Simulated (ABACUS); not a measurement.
**Single-point calculation at one volume of an equation of state of VO₂ (part 1 of 3)**

System: VO₂ (C2/m, 3 atoms in the cell).
Method: Kohn-Sham DFT of a periodic cell, PBEsol, unnamed-code NC PBE, spin-polarised (ABACUS 3.10.1).

The structure derives from a Materials Project entry. It belongs to a series of runs on one base structure; here: volume scaled by 1.02.

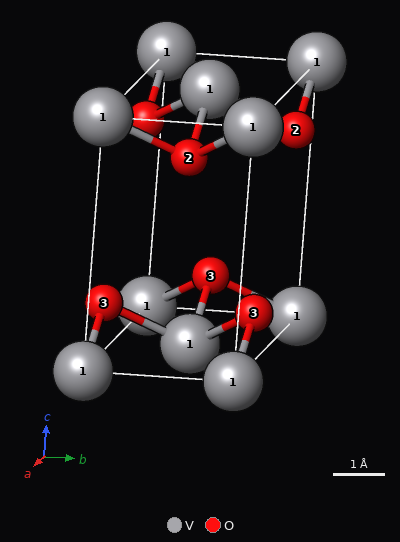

**Figure 1.** The input geometry (ball-and-stick view of the cell 2 times as large as that of the calculation, set on its symmetry axes, seen slightly off an axis; atoms are numbered from 1 in the order of the input). An atom can appear more than once, as a periodic image. Near neighbours in the periodic cell (some may lie outside the picture): V has 6 O at 1.90 to 2.03 Å; O has 3 V at 1.90 to 2.03 Å.

**Input**
```python
"""ABACUS run from a structure file: ASE reads it, the script writes STRU, KPT and INPUT."""
import re
import subprocess
import spglib
from ase import Atoms
from ase.io import read
from ase.units import Bohr

atoms = read("VO2.cif")
cell, frac, numbers = spglib.standardize_cell((atoms.cell[:], atoms.get_scaled_positions(), atoms.numbers), to_primitive=True, symprec=1e-4)
atoms = Atoms(numbers=numbers, cell=cell, scaled_positions=frac, pbc=True)  # the primitive cell
atoms = atoms[(-atoms.numbers).argsort(kind="stable")]  # ABACUS lists atoms element by element
pseudo = {'V': 'V.upf', 'O': 'O.upf'}
orbital = {}
magmoms = [2.0, 0.0, 0.0]
kmesh = [8, 8, 5]
params = {
    'suffix': 'VO2',
    'calculation': 'scf',
    'basis_type': 'pw',
    'pseudo_dir': './',
    'symmetry': 1,
    'dft_functional': 'pbesol',
    'ecutwfc': 92,
    'pseudo_rcut': 7,
    'nspin': 2,
    'nbands': 18,
    'ks_solver': 'dav',
    'smearing_method': 'fd',
    'smearing_sigma': 0.00367493,
    'scf_thr': 1e-08,
    'scf_nmax': 100,
    'mixing_type': 'broyden',
    'mixing_beta': 0.4,
    'cal_force': 1,
    'cal_stress': 1,
    'kpar': 4,
}

symbols = atoms.get_chemical_symbols()
elements = list(dict.fromkeys(symbols))
lines = ["ATOMIC_SPECIES"] + [f"{e} {atoms.get_masses()[symbols.index(e)]:.4f} {pseudo[e]}" for e in elements]
if orbital:
    lines += ["", "NUMERICAL_ORBITAL"] + [orbital[e] for e in elements]
lines += ["", "LATTICE_CONSTANT", f"{1 / Bohr:.10f}", "", "LATTICE_VECTORS"]
lines += [" ".join(f"{x:.10f}" for x in v) for v in atoms.cell]
lines += ["", "ATOMIC_POSITIONS", "Direct"]
for e in elements:
    lines += ["", e, "0.0", str(symbols.count(e))]
    for i, p in enumerate(atoms.get_scaled_positions(wrap=False)):
        if symbols[i] == e:
            mag = "" if magmoms is None else " mag " + " ".join(str(x) for x in (magmoms[i] if isinstance(magmoms[i], list) else [magmoms[i]]))
            lines.append(" ".join(f"{x:.10f}" for x in p) + " 1 1 1" + mag)
open("STRU", "w").write("\n".join(lines) + "\n")
open("KPT", "w").write("K_POINTS\n0\nGamma\n%d %d %d 0 0 0\n" % tuple(kmesh))
open("INPUT", "w").write("INPUT_PARAMETERS\n" + "".join(f"{k:<20s}{v}\n" for k, v in params.items()))

done = subprocess.run(['mpirun', '-np', '4', 'abacus'])
if done.returncode:
    raise SystemExit(done.returncode)
log = open("OUT.VO2/running_scf.log").read()
print("final energy (eV):", re.findall(r"FINAL_ETOT_IS (\S+)", log))
```

**File VO2.cif**
```
data_VO2
_cell_length_a 5.05742349
_cell_length_b 3.08750714
_cell_length_c 5.08145418
_cell_angle_alpha 90.00000000
_cell_angle_beta 107.91627999
_cell_angle_gamma 90.00000000
_space_group_name_H-M_alt 'C2/m'
_space_group_name_Hall '-C 2y'
_space_group_IT_number 12
loop_
_space_group_symop_operation_xyz
'x,y,z'
'-x,-y,-z'
'-x,y,-z'
'x,-y,z'
'x+1/2,y+1/2,z'
'-x+1/2,-y+1/2,-z'
'-x+1/2,y+1/2,-z'
'x+1/2,-y+1/2,z'
loop_
_atom_site_label
_atom_site_type_symbol
_atom_site_symmetry_multiplicity
_atom_site_Wyckoff_symbol
_atom_site_fract_x
_atom_site_fract_y
_atom_site_fract_z
_atom_site_occupancy
V1 V 2 a 0.0000000000 0.0000000000 0.0000000000 1
O1 O 4 i 0.2616710000 0.0000000000 0.7989200000 1
```

**File INPUT**
```
INPUT_PARAMETERS
suffix              VO2
calculation         scf
basis_type          pw
pseudo_dir          ./
symmetry            1
dft_functional      pbesol
ecutwfc             92
pseudo_rcut         7
nspin               2
nbands              18
ks_solver           dav
smearing_method     fd
smearing_sigma      0.00367493
scf_thr             1e-08
scf_nmax            100
mixing_type         broyden
mixing_beta         0.4
cal_force           1
cal_stress          1
kpar                4
```

**File STRU**
```
ATOMIC_SPECIES
V 50.9415 V.upf
O 15.9990 O.upf

LATTICE_CONSTANT
1.8897261258

LATTICE_VECTORS
2.5287117450 -1.5437535700 0.0000000000
2.5287117450 1.5437535700 0.0000000000
-1.5631924587 0.0000000000 4.8350393918

ATOMIC_POSITIONS
Direct

V
0.0
1
0.0000000000 0.0000000000 0.0000000000 1 1 1 mag 2.0

O
0.0
2
0.2616710000 0.2616710000 0.7989200000 1 1 1 mag 0.0
0.7383290000 0.7383290000 0.2010800000 1 1 1 mag 0.0
```

**File KPT**
```
K_POINTS
0
Gamma
8 8 5 0 0 0
```

Launch command:
```bash
OMP_NUM_THREADS=1 python run_abacus.py > log
```

**Output**
```
ABACUS v3.10.1

               Atomic-orbital Based Ab-initio Computation at UStc

 ------------------------------------------------------------------------------------

 READING GENERAL INFORMATION
                           global_out_dir = OUT.VO2/
                           global_in_card = INPUT
                               pseudo_dir = ./
                              orbital_dir =
                                    DSIZE = 4
                                    GSIZE = 1

 READING UNITCELL INFORMATION
                                    ntype = 2
                  lattice constant (Bohr) = 1.88973
              lattice constant (Angstrom) = 1

 READING ATOM TYPE 1
                               atom label = V
                      L=0, number of zeta = 1
                      L=1, number of zeta = 1
                      L=2, number of zeta = 1
             number of atom for this type = 1
               magnetization of element 1 = 2

 READING ATOM TYPE 2
                               atom label = O
                      L=0, number of zeta = 1
                      L=1, number of zeta = 1
                      L=2, number of zeta = 1
             number of atom for this type = 2
               magnetization of element 2 = 0

                        TOTAL ATOM NUMBER = 3
DIRECT COORDINATES
    atom                   x                   y                   z     mag                  vx                  vy                  vz
taud_V1            0.0000000000        0.0000000000        0.0000000000  2.0000        0.0000000000        0.0000000000        0.0000000000
taud_O1            0.2616710000        0.2616710000        0.7989200000  0.0000        0.0000000000        0.0000000000        0.0000000000
taud_O2            0.7383290000        0.7383290000        0.2010800000  0.0000        0.0000000000        0.0000000000        0.0000000000

                          Volume (Bohr^3) = 254.744
                             Volume (A^3) = 37.7491

 Lattice vectors: (Cartesian coordinate: in unit of a_0)
             +2.52871            -1.54375                  +0
             +2.52871            +1.54375                  +0
             -1.56319                  +0            +4.83504
 Reciprocal vectors: (Cartesian coordinate: in unit of 2 pi/a_0)
            +0.197729           -0.323886          +0.0639268
            +0.197729           +0.323886          +0.0639268
                   -0                  -0           +0.206824
 The esolver type has been set to : ksdft_pw

                PAO radial cut off (Bohr) = 7

 Read in pseudopotential file is V.upf
                     pseudopotential type = NC
          exchange-correlation functional = PBE
                 nonlocal core correction = 1
                        valence electrons = 13
                                     lmax = 2
                           number of zeta = 4
                     number of projectors = 6
                           L of projector = 0
                           L of projector = 0
                           L of projector = 1
                           L of projector = 1
                           L of projector = 2
                           L of projector = 2
 XC functional updated to : pbesol
          exchange-correlation functional = PBESOL
                PAO radial cut off (Bohr) = 7

 Read in pseudopotential file is O.upf
                     pseudopotential type = NC
          exchange-correlation functional = PBE
                 nonlocal core correction = 1
                        valence electrons = 6
                                     lmax = 2
                           number of zeta = 2
                     number of projectors = 5
                           L of projector = 0
                           L of projector = 0
                           L of projector = 1
                           L of projector = 1
                           L of projector = 2
 XC functional updated to : pbesol
          exchange-correlation functional = PBESOL
     initial pseudo atomic orbital number = 18
 The readin total magnetization is 2

 SETUP THE ELECTRONS NUMBER
             electron number of element V = 13
       total electron number of element V = 13
             electron number of element O = 6
       total electron number of element O = 12
            AUTOSET number of electrons:  = 25
                           occupied bands = 13
                                   NBANDS = 18
                                   NLOCAL = 27

%%%%%%%%%%%%%%%%%%%%%%%%%%%%%%%%%%%%%%%%%%%%%%%%%%%%%%%%%%%%%%%%%%%%%%%%%%%%%%%%%%%%%%%%%%%%%%%%%%%%%%%%%%
 Warning: the number of valence electrons in pseudopotential > 5 for V: [Ar] 3d3 4s2
 Pseudopotentials with additional electrons can yield (more) accurate outcomes, but may be less efficient.
 If you're confident that your chosen pseudopotential is appropriate, you can safely ignore this warning.
%%%%%%%%%%%%%%%%%%%%%%%%%%%%%%%%%%%%%%%%%%%%%%%%%%%%%%%%%%%%%%%%%%%%%%%%%%%%%%%%%%%%%%%%%%%%%%%%%%%%%%%%%%

 SETUP THE PLANE WAVE BASIS
 energy cutoff for charge/potential (unit:Ry) = 368
            fft grid for charge/potential = [ 36, 36, 60 ]
                        fft grid division = [ 1, 1, 1 ]
        big fft grid for charge/potential = [ 36, 36, 60 ]
                                     nbxx = 77760
                                     nrxx = 77760

 SETUP PLANE WAVES FOR CHARGE/POTENTIAL
                    number of plane waves = 30321
                         number of sticks = 817

 PARALLEL PW FOR CHARGE/POTENTIAL
     PROC   COLUMNS(POT)             PW
        1            817          30321
 --------------- sum -------------------
        1            817          30321
                            number of |g| = 7906
                                  max |g| = 33.2816
                                  min |g| = 0

----------- Double Check Mixing Parameters Begin ------------
mixing_type: broyden
mixing_beta: 0.4
mixing_gg0: 1
mixing_gg0_min: 0.1
mixing_beta_mag: 1.6
mixing_gg0_mag: 0
mixing_ndim: 8
----------- Double Check Mixing Parameters End ------------

 LATTICE VECTORS: (CARTESIAN COORDINATE: IN UNIT OF A0)
             +2.52871            -1.54375                  +0
             +2.52871            +1.54375                  +0
             -1.56319                  +0            +4.83504
                       right hand lattice = 1
                                   NORM_A = 2.96269
                                   NORM_B = 2.96269
                                   NORM_C = 5.08145
                           ALPHA (DEGREE) = 105.222
                           BETA  (DEGREE) = 105.222
                           GAMMA (DEGREE) = 62.8073

 The lattice vectors have been changed (STRU_SIMPLE.cif)

(for optimal symmetric configuration:)
                             BRAVAIS TYPE = 13
                     BRAVAIS LATTICE NAME = 13. Monoclinic A (base-center)
                                    ibrav = 13
                                    IBRAV = 13
                                  BRAVAIS = BASE CENTERED MONOLINIC CELL
                       LATTICE CONSTANT A = 5.05742
                                B/A RATIO = 0.61049
                                C/A RATIO = 1.94247
                                COS(BETA) = -0.870498
Original cell was already a primitive cell.
                        ROTATION MATRICES = 4
              PURE POINT GROUP OPERATIONS = 4
                   SPACE GROUP OPERATIONS = 4
                                       C2 = 1
                                       C3 = 0
                                       C4 = 0
                                       C6 = 0
                                       S1 = 1
                                       S3 = 0
                                       S4 = 0
                                       S6 = 0
                              POINT GROUP = C_2h
                                       C2 = 1
                                       C3 = 0
                                       C4 = 0
                                       C6 = 0
                                       S1 = 1
                                       S3 = 0
                                       S4 = 0
                                       S6 = 0
               POINT GROUP IN SPACE GROUP = C_2h

 SETUP K-POINTS
                                    nspin = 2
                   Input type of k points = Monkhorst-Pack(Gamma)
                                   nkstot = 320
                       right hand lattice = 1
(for reciprocal lattice: )
                             BRAVAIS TYPE = 13
                     BRAVAIS LATTICE NAME = 13. Monoclinic A (base-center)
                                    ibrav = 13
                       right hand lattice = 1
(for k-lattice: )
                             BRAVAIS TYPE = 13
                     BRAVAIS LATTICE NAME = 13. Monoclinic A (base-center)
                                    ibrav = 13
                       right hand lattice = 1
                        ROTATION MATRICES = 4
                               nkstot_ibz = 93
K-POINTS REDUCTION ACCORDING TO SYMMETRY
     IBZ    DIRECT_X    DIRECT_Y    DIRECT_Z  WEIGHT  ibz2bz
       1  0.00000000  0.00000000  0.00000000  0.0031       0
       2  0.12500000  0.00000000  0.00000000  0.0125       1
       3  0.25000000  0.00000000  0.00000000  0.0125       2
       4  0.37500000  0.00000000  0.00000000  0.0125       3
       5  0.50000000  0.00000000  0.00000000  0.0063       4
       6  0.12500000  0.12500000  0.00000000  0.0063       9
       7  0.25000000  0.12500000  0.00000000  0.0125      10
       8  0.37500000  0.12500000  0.00000000  0.0125      11
       9  0.50000000  0.12500000  0.00000000  0.0125      12
      10 -0.12500000  0.37500000  0.00000000  0.0125      13
      11 -0.12500000  0.25000000  0.00000000  0.0125      14
      12 -0.12500000  0.12500000  0.00000000  0.0063      15
      13  0.25000000  0.25000000  0.00000000  0.0063      18
      14  0.37500000  0.25000000  0.00000000  0.0125      19
      15  0.50000000  0.25000000  0.00000000  0.0125      20
      16 -0.25000000  0.37500000  0.00000000  0.0125      21
      17 -0.25000000  0.25000000  0.00000000  0.0063      22
      18  0.37500000  0.37500000  0.00000000  0.0063      27
      19  0.50000000  0.37500000  0.00000000  0.0125      28
      20 -0.37500000  0.37500000  0.00000000  0.0063      29
      21  0.50000000  0.50000000  0.00000000  0.0031      36
      22  0.00000000  0.00000000  0.20000000  0.0063      64
      23  0.12500000  0.00000000  0.20000000  0.0125      65
      24  0.25000000  0.00000000  0.20000000  0.0125      66
      25  0.37500000  0.00000000  0.20000000  0.0125      67
      26  0.50000000  0.00000000  0.20000000  0.0125      68
      27  0.37500000  0.00000000 -0.20000000  0.0125      69
      28  0.25000000  0.00000000 -0.20000000  0.0125      70
      29 -0.12500000  0.00000000  0.20000000  0.0125      71
      30  0.12500000  0.12500000  0.20000000  0.0063      73
[... 63 further k points ...]

                               nkstot now = 93
[... K-POINTS DIRECT COORDINATES: 93 rows ...]

           k-point number in this process = 24
       minimum distributed K point number = 23
[... stars of the k points ...]
                             nks(nspin=2) = 48
                          nkstot(nspin=2) = 186

[... K-POINTS CARTESIAN COORDINATES: 48 rows ...]

[... K-POINTS DIRECT COORDINATES: 48 rows ...]

 SETUP PLANE WAVES FOR WAVE FUNCTIONS
     energy cutoff for wavefunc (unit:Ry) = 92
              fft grid for wave functions = [ 36, 36, 60 ]
                    number of plane waves = 4855
                         number of sticks = 243

 PARALLEL PW FOR WAVE FUNCTIONS
     PROC   COLUMNS(POT)             PW
        1            243           4855
 --------------- sum -------------------
        1            243           4855

 SETUP NONLOCAL PSEUDOPOTENTIALS IN PLANE WAVE BASIS
 V non-local projectors:
 projector 1 L=0
 projector 2 L=0
 projector 3 L=1
 projector 4 L=1
 projector 5 L=2
 projector 6 L=2
 O non-local projectors:
 projector 1 L=0
 projector 2 L=0
 projector 3 L=1
 projector 4 L=1
 projector 5 L=2
      TOTAL NUMBER OF NONLOCAL PROJECTORS = 44

 Init Non-Local PseudoPotential table :
 Init Non-Local-Pseudopotential done.

                                     npwx = 3817

 Make real space PAO into reciprocal space.
       max mesh points in Pseudopotential = 701
     dq(describe PAO in reciprocal space) = 0.01
                                    max q = 1155

 number of pseudo atomic orbitals for V is 4
WARNING: norm of atomic wavefunction # 3 of atomic type V is 0.999799, renormalized
WARNING: norm of atomic wavefunction # 4 of atomic type V is 0.99284, renormalized

 number of pseudo atomic orbitals for O is 2
WARNING: norm of atomic wavefunction # 2 of atomic type O is 0.999977, renormalized

 -------------------------------------------
 SELF-CONSISTENT
 -------------------------------------------
                                 init_chg = atomic

 PW ALGORITHM --------------- ION=   1  ELEC=   1--------------------------------
          total magnetism (Bohr mag/cell) = 1
       absolute magnetism (Bohr mag/cell) = 1.0773
                        nelec for spin up = 13
                      nelec for spin down = 12

 Density error is 1.40091470657
                          Error Threshold = 0.01
----------------------------------------------------------
     Energy           Rydberg                 eV
----------------------------------------------------------
 E_KohnSham     -220.9333904689      -3005.9529888363
 E_Harris       -225.2358664068      -3064.4911770992
 E_Fermi        0.6171238974         8.3964013770
----------------------------------------------------------

 PW ALGORITHM --------------- ION=   1  ELEC=   2--------------------------------
          total magnetism (Bohr mag/cell) = 0.75759483484
       absolute magnetism (Bohr mag/cell) = 1.01269824163
                        nelec for spin up = 12.8787974174
                      nelec for spin down = 12.1212025826

 Density error is 2.38513518827
                          Error Threshold = 0.00560365882629
----------------------------------------------------------
     Energy           Rydberg                 eV
----------------------------------------------------------
 E_KohnSham     -220.9539755521      -3006.2330632607
 E_Harris       -210.8910692311      -2869.3201988553
 E_Fermi        0.4378618712         5.9574163854
----------------------------------------------------------

 PW ALGORITHM --------------- ION=   1  ELEC=   3--------------------------------
          total magnetism (Bohr mag/cell) = 0.999855027748
       absolute magnetism (Bohr mag/cell) = 1.05336155608
                        nelec for spin up = 12.9999275139
                      nelec for spin down = 12.0000724861

 Density error is 0.179856444472
                          Error Threshold = 0.00560365882629
```

A run of the PBEsol equation of state behind this (3 atoms in its input) took 95 s on 4 MPI ranks of Intel Xeon Platinum 8375C (Ice Lake). The host was shared, so the time is rough.
